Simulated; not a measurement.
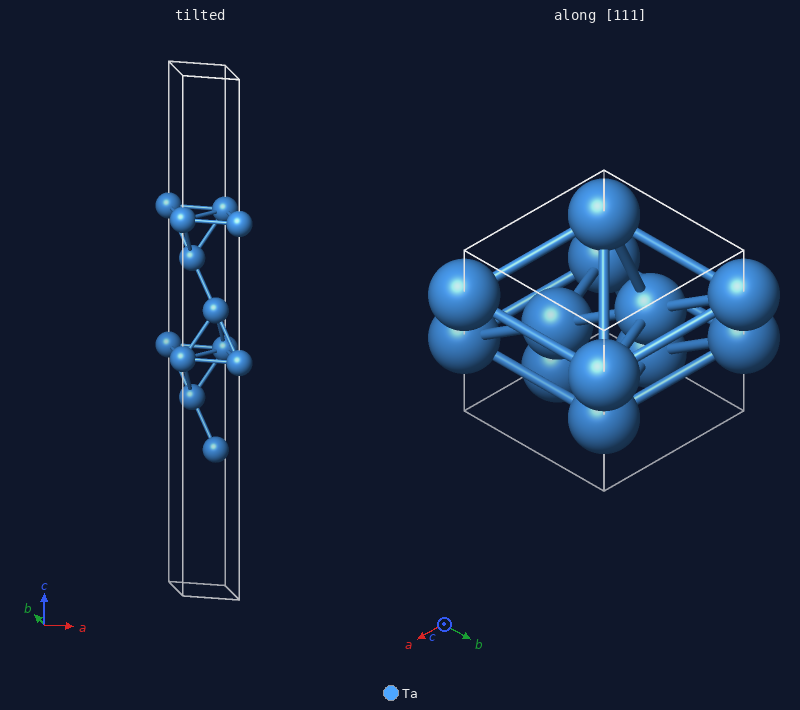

The crystal in a ball-and-stick representation, seen slightly off an axis and along [111]. The wireframe shows the simulation cell.

Caption:

The element is tantalum. The cell holds six atoms. Ta takes three kinds of site: two a cell with nine Ta; two a cell with twelve Ta in a cuboctahedral arrangement; two a cell with twelve Ta in a cuboctahedral arrangement. The bonds build Ta layers parallel to (001).

Provenance: a structure as deposited in the Crystallography Open Database, from which, or from its relaxed cell, a slab was cut. Earlier steps of the study may have refined or changed the cell and positions. An electronic-structure calculation with the program was run on it.

The PBEsol single point behind this (6 atoms in its input) took 29 s of wall time on one thread of Arm Neoverse V1, with a peak memory of 0.43 GiB. The host was shared with other jobs. The program was a development build.
